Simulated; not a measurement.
Single-point calculation, with input and output: Ti$_{2}$O (part 1 of 2)

System: Ti$_{2}$O (slab, 15 atoms in the cell).
Method: DFT PBE, scalar-relativistic, plane waves, PAW, no spin polarisation.

The structure derives from an entry of the Crystallography Open Database. It belongs to a series of runs on one base structure; here: smearing: ['fixed', 0]. Figures and captions count atoms from 1; the log counts them from 0 in places.

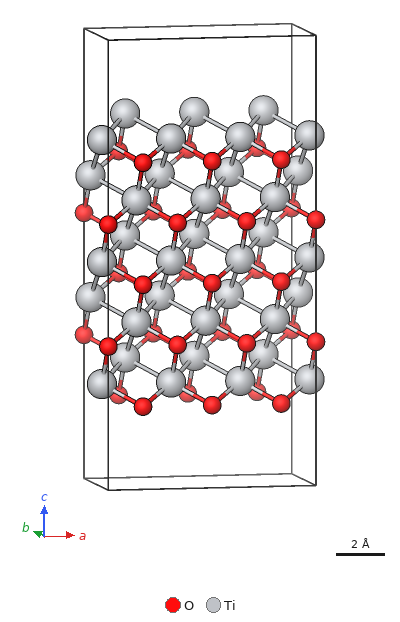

The structure as given in the input (ball-and-stick view of the 3 × 1 repeat of the cell, with the vacuum cut short, seen slightly off an axis). An atom can appear more than once, as a periodic image.

Input file
```yaml
crystal:
  lattice:
    - [2.9789705292, 0.0, 0.0]
    - [0.0, 4.8053027758, 0.0]
    - [0.0, 0.0, 27.0393660585]
  atoms:
    - { symbol: O, position: [0.5, 0.0, 0.2773733668] }
    - { symbol: Ti, position: [0.0, 0.2661701767, 0.3091771716] }
    - { symbol: Ti, position: [0.5, 0.7338298233, 0.3409809763] }
    - { symbol: O, position: [0.0, 0.0, 0.372784781] }
    - { symbol: Ti, position: [0.5, 0.2661701767, 0.4045885858] }
    - { symbol: Ti, position: [0.0, 0.7338298233, 0.4363923905] }
    - { symbol: O, position: [0.5, 0.0, 0.4681961953] }
    - { symbol: Ti, position: [0.0, 0.2661701767, 0.5] }
    - { symbol: Ti, position: [0.5, 0.7338298233, 0.5318038047] }
    - { symbol: O, position: [0.0, 0.0, 0.5636076095] }
    - { symbol: Ti, position: [0.5, 0.2661701767, 0.5954114142] }
    - { symbol: Ti, position: [0.0, 0.7338298233, 0.627215219] }
    - { symbol: O, position: [0.5, 0.0, 0.6590190237] }
    - { symbol: Ti, position: [0.0, 0.2661701767, 0.6908228284] }
    - { symbol: Ti, position: [0.5, 0.7338298233, 0.7226266332] }
basis:
  ecutwfc: 420
kpoints:
  mp_grid: { grid: [12, 7, 1] }
hamiltonian:
  xc: pbe
scf:
  occupations: { method: fixed }
  max_iter: 69
output:
  forces: true
  stress: true
  eigenvalues: true
efield:
  axis: 3
  dipole_correction: true
  ramp_width: 0.04
```

Run on 2 threads of Intel Xeon @ 2.90GHz (Ice Lake), 32 GiB of memory available, shared host.

Launch command:
```bash
dft run input.yaml --threads 2 --pin off --max-ram 5120MiB --backend cpu --events-out ev --progress --plain --runs-dir out
```

Log
```
Engine: dft, x86_64-unknown-linux-gnu
Pseudopotentials: kind: paw
Pseudopotential: O, paw, valence charge 6, recommended cutoff 420 eV (normal), O.paw
Pseudopotential: Ti, paw, valence charge 12, recommended cutoff 420 eV (normal), Ti.paw
Functional definition: PBE
  parameter kappa = 0.804
  parameter beta = 0.06672455060314922
  exchange = pbe_x(kappa = kappa, mu = beta*pi^2/3)
  correlation = pbe_c(beta = beta)
Crystal: 15 atoms, lattice volume = 387.065 Å³
Basis set: ecut = 420 eV, 7475 PW (Γ), exchange–correlation on 40×72×384 points (8 copies of the dense FFT grid, shifted against one another)
Bands: 90, of which v1, the nominal top of the filled ones, is band 75 counted from 1 (74 counted from 0)
Symmetry: 2 space group operations
Space group: Pm (ITA 6), of the structure as read, at distance tolerance 7.3e-5 Å
k-points: 28 of 84 (time reversal used)
Non-local potential: O, projectors of the file, l = 0: 2, l = 1: 2, l = 2: 1
Non-local potential: Ti, projectors of the file, l = 0: 3, l = 1: 2, l = 2: 3, l = 3: 1
PAW form: soft (Blöchl's): semilocal exchange-correlation on the pseudo side does not see the compensation charge
PAW one-centre angular grid: O, 110 points (default); XC on 64 Gauss nodes
PAW one-centre angular grid: Ti, 590 points (default); XC on 64 Gauss nodes
Initial density: superposition of atomic densities (neutral atoms: chi_scale 0, normalization atom), corrected by the library's trained network
Initial wavefunctions: pseudopotential atomic-orbital guess
Functional: x = pbe(κ = 0.804, μ = 0.2195149727645171), c = pbe(β = 0.06672455060314922)
SCF iter   1: F=—  HF=-27843.802719 eV  |F-HF|=—  |Δ(HF+E_count)|=         —  Δρ=1.02e-2  dr2=3.10e0  ethr=1.77e-3  p=0.041 e·Å  D=1.90e-2 V/Å  ΔV_dip=-0.51 eV  dr2_dipole=2.41e0  V_vac-E_F(+/−)=3.91/4.42 eV  ⟨swp⟩=5.7  Hψ=9224  notcnv=0  defer=343
efield: sawtooth ramp at fractional position 0.9800 (placed from the atoms, in the widest stretch of the axis that holds none; the zero of the levels goes with the place), width 0.0400; the density the first Hamiltonian is built on has a dipole p = 0.041 e·Å; the dipole correction subtracts the counter field D = 1.90e-2 V/Å, which shifts the + side's vacuum level by -0.51 eV against the − side's; the planar-averaged density in the ramp window peaks in size at 5.2e-5 e/Å³
preconditioner: auto → Resta (q_TF=auto, 2.330 Å⁻¹)  ε∞=6.1  [insulator: Δε(μ)=0.008 eV  Ē_g=6.968 eV  n_scr=72 (ndim 8)  ℏωp=15.8 eV  f_vac=0.464  ε∞_Penn≈6.1  vacuum switching on, ρ_ref=3.5e-3 e/Å³]
SCF iter   2: F=—  HF=-27851.736642 eV  |F-HF|=—  |Δ(HF+E_count)|=    7.93e0  Δρ=9.23e-2  dr2=9.44e2  ethr=1.77e-3  p=0.319 e·Å  D=1.49e-1 V/Å  ΔV_dip=-4.04 eV  dr2_dipole=6.79e2  V_vac-E_F(+/−)=2.51/6.55 eV  ⟨swp⟩=5.0  Hψ=4264  notcnv=0  defer=334  κ⁻¹=1.0e0(r=1)
density mixer auto → broyden: gapped, with many states about μ (density of states about μ 2.13 of a free-electron gas's, 72 screened modes)
SCF iter   3: F=—  HF=-27843.874001 eV  |F-HF|=—  |Δ(HF+E_count)|=    7.86e0  Δρ=1.63e-2  dr2=6.02e0  ethr=1.77e-3  p=0.092 e·Å  D=4.31e-2 V/Å  ΔV_dip=-1.17 eV  dr2_dipole=3.41e-2  V_vac-E_F(+/−)=3.69/4.85 eV  ⟨swp⟩=2.9  Hψ=3551  notcnv=0  defer=346  κ⁻¹=1.4e-3(r=2)
SCF iter   4: F=—  HF=-27843.715810 eV  |F-HF|=—  |Δ(HF+E_count)|=   1.58e-1  Δρ=5.21e-3  dr2=7.86e-1  ethr=1.77e-3  p=0.089 e·Å  D=4.16e-2 V/Å  ΔV_dip=-1.13 eV  dr2_dipole=1.67e-1  V_vac-E_F(+/−)=3.61/4.73 eV  ⟨swp⟩=2.0  Hψ=3021  notcnv=0  defer=340  κ⁻¹=9.8e-5(r=3)
SCF iter   5: F=—  HF=-27843.709621 eV  |F-HF|=—  |Δ(HF+E_count)|=   6.19e-3  Δρ=4.35e-3  dr2=2.46e-1  ethr=5.24e-4  p=0.093 e·Å  D=4.36e-2 V/Å  ΔV_dip=-1.18 eV  dr2_dipole=7.75e-2  V_vac-E_F(+/−)=3.63/4.80 eV  ⟨swp⟩=2.0  Hψ=2589  notcnv=0  defer=361  κ⁻¹=1.2e-5(r=4)
SCF iter   6: F=—  HF=-27843.700849 eV  |F-HF|=—  |Δ(HF+E_count)|=   8.77e-3  Δρ=1.85e-3  dr2=4.53e-2  ethr=1.64e-4  p=0.106 e·Å  D=4.95e-2 V/Å  ΔV_dip=-1.34 eV  dr2_dipole=6.34e-3  V_vac-E_F(+/−)=3.59/4.93 eV  ⟨swp⟩=2.0  Hψ=2954  notcnv=0  defer=363  κ⁻¹=6.1e-6(r=5)
SCF iter   7: F=—  HF=-27843.701230 eV  |F-HF|=—  |Δ(HF+E_count)|=   3.81e-4  Δρ=1.60e-3  dr2=5.00e-2  ethr=3.02e-5  p=0.110 e·Å  D=5.13e-2 V/Å  ΔV_dip=-1.39 eV  dr2_dipole=1.60e-2  V_vac-E_F(+/−)=3.58/4.97 eV  ⟨swp⟩=2.5  Hψ=3137  notcnv=0  defer=364  κ⁻¹=4.1e-6(r=6)
SCF iter   8: F=—  HF=-27843.700514 eV  |F-HF|=—  |Δ(HF+E_count)|=   7.16e-4  Δρ=8.16e-4  dr2=1.73e-2  ethr=3.02e-5  p=0.112 e·Å  D=5.23e-2 V/Å  ΔV_dip=-1.41 eV  dr2_dipole=9.79e-3  V_vac-E_F(+/−)=3.57/4.99 eV  ⟨swp⟩=2.0  Hψ=2614  notcnv=0  defer=364  κ⁻¹=8.3e-7(r=7)
SCF iter   9: F=—  HF=-27843.700593 eV  |F-HF|=—  |Δ(HF+E_count)|=   7.95e-5  Δρ=7.14e-4  dr2=7.29e-3  ethr=1.15e-5  p=0.112 e·Å  D=5.24e-2 V/Å  ΔV_dip=-1.42 eV  dr2_dipole=1.76e-3  V_vac-E_F(+/−)=3.57/4.98 eV  ⟨swp⟩=2.0  Hψ=2685  notcnv=0  defer=364  κ⁻¹=4.2e-7(r=8)
SCF iter  10: F=—  HF=-27843.700470 eV  |F-HF|=—  |Δ(HF+E_count)|=   1.23e-4  Δρ=2.39e-4  dr2=7.60e-4  ethr=4.86e-6  p=0.113 e·Å  D=5.27e-2 V/Å  ΔV_dip=-1.42 eV  dr2_dipole=1.23e-4  V_vac-E_F(+/−)=3.57/4.99 eV  ⟨swp⟩=2.2  Hψ=2786  notcnv=0  defer=364  κ⁻¹=1.3e-7(r=8)
SCF iter  11: F=—  HF=-27843.700516 eV  |F-HF|=—  |Δ(HF+E_count)|=   4.60e-5  Δρ=1.45e-4  dr2=2.19e-4  ethr=5.07e-7  p=0.113 e·Å  D=5.29e-2 V/Å  ΔV_dip=-1.43 eV  dr2_dipole=1.41e-5  V_vac-E_F(+/−)=3.57/5.00 eV  ⟨swp⟩=2.0  Hψ=2884  notcnv=0  defer=303  κ⁻¹=2.1e-5(r=8)
SCF iter  12: F=—  HF=-27843.700531 eV  |F-HF|=—  |Δ(HF+E_count)|=   1.57e-5  Δρ=1.03e-4  dr2=1.04e-4  ethr=1.46e-7  p=0.114 e·Å  D=5.31e-2 V/Å  ΔV_dip=-1.44 eV  dr2_dipole=7.38e-6  V_vac-E_F(+/−)=3.57/5.00 eV  ⟨swp⟩=2.0  Hψ=2791  notcnv=0  defer=283  κ⁻¹=7.7e-5(r=8)
SCF iter  13: F=—  HF=-27843.700547 eV  |F-HF|=—  |Δ(HF+E_count)|=   1.61e-5  Δρ=7.21e-5  dr2=3.52e-5  ethr=6.92e-8  p=0.114 e·Å  D=5.33e-2 V/Å  ΔV_dip=-1.44 eV  dr2_dipole=4.31e-6  V_vac-E_F(+/−)=3.56/5.01 eV  ⟨swp⟩=2.1  Hψ=2839  notcnv=0  defer=274  κ⁻¹=7.8e-5(r=8)
SCF iter  14: F=—  HF=-27843.700679 eV  |F-HF|=—  |Δ(HF+E_count)|=   1.32e-4  Δρ=4.58e-5  dr2=3.96e-5  ethr=2.35e-8  p=0.114 e·Å  D=5.33e-2 V/Å  ΔV_dip=-1.44 eV  dr2_dipole=5.61e-6  V_vac-E_F(+/−)=3.56/5.01 eV  ⟨swp⟩=2.4  Hψ=3327  notcnv=0  defer=268  κ⁻¹=1.2e-4(r=8)
SCF iter  15: F=—  HF=-27843.700683 eV  |F-HF|=—  |Δ(HF+E_count)|=   3.44e-6  Δρ=2.67e-5  dr2=5.97e-6  ethr=2.35e-8  p=0.114 e·Å  D=5.35e-2 V/Å  ΔV_dip=-1.45 eV  dr2_dipole=3.85e-9  V_vac-E_F(+/−)=3.56/5.01 eV  ⟨swp⟩=2.0  Hψ=2699  notcnv=0  defer=268  κ⁻¹=1.7e-4(r=8)
SCF iter  16: F=—  HF=-27843.700683 eV  |F-HF|=—  |Δ(HF+E_count)|=   5.90e-7  Δρ=1.55e-5  dr2=3.12e-6  ethr=3.98e-9  p=0.115 e·Å  D=5.35e-2 V/Å  ΔV_dip=-1.45 eV  dr2_dipole=6.66e-7  V_vac-E_F(+/−)=3.56/5.01 eV  ⟨swp⟩=2.3  Hψ=2810  notcnv=0  defer=268  κ⁻¹=5.2e-5(r=8)
SCF iter  17: F=—  HF=-27843.700684 eV  |F-HF|=—  |Δ(HF+E_count)|=   2.52e-7  Δρ=7.30e-6  dr2=8.23e-7  ethr=2.08e-9  p=0.115 e·Å  D=5.36e-2 V/Å  ΔV_dip=-1.45 eV  dr2_dipole=1.43e-7  V_vac-E_F(+/−)=3.56/5.01 eV  ⟨swp⟩=2.0  Hψ=2565  notcnv=0  defer=268  κ⁻¹=8.0e-5(r=8)
SCF iter  18: F=—  HF=-27843.700684 eV  |F-HF|=—  |Δ(HF+E_count)|=   5.78e-8  Δρ=9.00e-6  dr2=2.17e-6  ethr=5.49e-10  p=0.115 e·Å  D=5.36e-2 V/Å  ΔV_dip=-1.45 eV  dr2_dipole=9.66e-7  V_vac-E_F(+/−)=3.56/5.01 eV  ⟨swp⟩=2.0  Hψ=2880  notcnv=0  defer=268  κ⁻¹=4.3e-4(r=8)
SCF iter  19: F=—  HF=-27843.700684 eV  |F-HF|=—  |Δ(HF+E_count)|=   1.68e-8  Δρ=4.66e-6  dr2=6.84e-7  ethr=5.49e-10  p=0.115 e·Å  D=5.36e-2 V/Å  ΔV_dip=-1.45 eV  dr2_dipole=3.80e-7  V_vac-E_F(+/−)=3.56/5.01 eV  ⟨swp⟩=2.0  Hψ=2569  notcnv=0  defer=268  κ⁻¹=6.3e-4(r=8)
SCF iter  20: F=-27843.700684 eV  HF=-27843.700684 eV  |F-HF|=6.39e-8  |Δ(HF+E_count)|=   7.49e-9  Δρ=3.45e-6  dr2=8.98e-8  ethr=6.67e-11  p=0.115 e·Å  D=5.36e-2 V/Å  ΔV_dip=-1.45 eV  dr2_dipole=2.77e-9  V_vac-E_F(+/−)=3.56/5.01 eV  ⟨swp⟩=19.6  Hψ=13639  notcnv=0
SCF 1 converged in 20 iterations: F = -27843.700684 eV  dr2 = 8.98e-8
  greatest PAW one-centre occupation: 0.999 electrons in one spin orbital (limit 2), on the Ti atom at site 2 (counted from 0), in its partial waves of l = 0
```

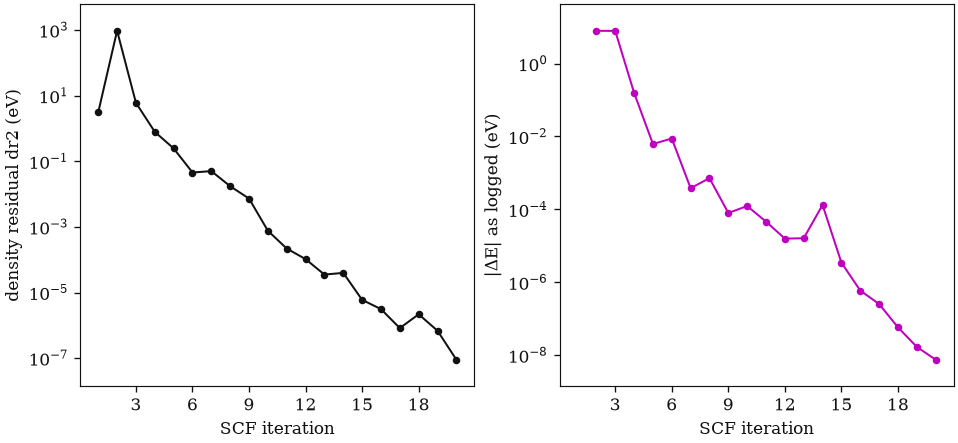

Convergence of the self-consistent field: density residual dr2 and size of the energy change against the SCF iteration. The residual falls unevenly and jumps up by a factor of two or more 2 times on the way down.

```
SCF converged after 20 iterations
Stability not checked: this state was not tested for a lower state beside it, because the mixer in use, unlike msr1, does not test its closes by its own steps (another_mixer; see scf.mixing.algorithm and scf.lower_state_search)
Free energy (F): -27843.700684 eV
Harris-Foulkes:  -27843.700684 eV  (|F-HF|=6.39e-8)
Internal energy: -27843.700684 eV  (E = F + TS)
E sigma→0 (E₀):  -27843.700684 eV
Fermi energy:    5.118793 eV
Dipole field:    D = 0.053547 V/Å  (p = 0.114540 e·Å, saw-weighted, corrected)
Work function:   Φ+ = 3.5636 eV   Φ− = 5.0116 eV
Levels:          The Fermi level and band energies are counted from a zero that moves with the ramp; work functions are not
```

Cost: the PBE single point behind this (15 atoms in its input) took 73 s on 2 threads of Intel Xeon Platinum 8375C (Ice Lake). The machine was shared, so the time is rough. The program was a development build.
